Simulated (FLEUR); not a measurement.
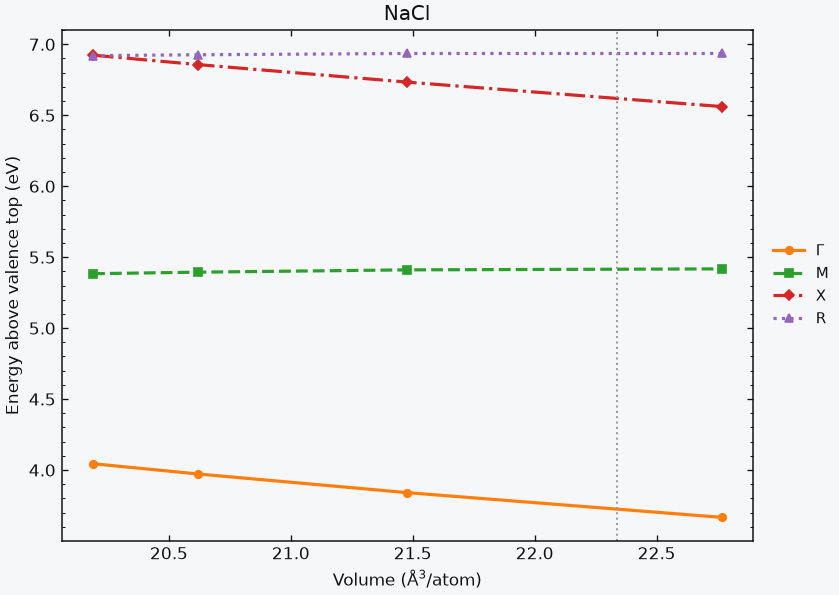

Lowest conduction level at each named k point, counted from the valence-band top at M. One run is left out (dotted line).

System: CsCl-type NaCl, space group Pm-3m, 2 atoms in the cell. The cell is scaled uniformly. Level of theory: PBEsol, all-electron, no spin polarisation, no spin-orbit coupling, 8×8×8 k mesh, Fermi-Dirac smearing of 0.05 eV; code FLEUR.

| volume | Γ (eV) | M (eV) | X (eV) | R (eV) |
| --- | --- | --- | --- | --- |
| 20.19 Å³/atom | 4.04 | 5.38 | 6.92 | 6.92 |
| 20.62 Å³/atom | 3.97 | 5.39 | 6.86 | 6.93 |
| 21.48 Å³/atom | 3.84 | 5.41 | 6.73 | 6.94 |
| 22.77 Å³/atom | 3.67 | 5.42 | 6.56 | 6.94 |

Estimate the values at 22.34 Å³/atom.

Answer. Fits through the other points against the logarithm of the volume give 3.72 eV at Γ, 5.42 eV at M, 6.62 eV at X and 6.94 eV at R (straight lines). The run itself gives 3.72, 5.42, 6.62 and 6.94 eV, within 0.01 eV of the estimates.

What are the deformation potentials dE/d ln V?

Answer. Straight lines against ln V have slopes of −3.1 eV at Γ, +0.3 eV at M, −3.0 eV at X and +0.1 eV at R.

Which of these conduction levels is lowest, and does that change?

Answer. The lowest is the one at Γ, over the whole range, so among these points the gap stays indirect.

LDA, GGA and most meta-GGA functionals understate gaps. The usual form of NaCl is rocksalt.

Wall times with 2 atoms in the input: PBEsol equation of state (4 runs), 23 to 27 s each; PBEsol band structure, 29 s. They ran on one thread of Arm Neoverse V2. Launch command of the longest: `inpgen -f crystal.txt -profile fastHighL; fleur_MPI; fleur_MPI (bands)`. This isn't a like-for-like benchmark. The hosts were shared with other jobs.
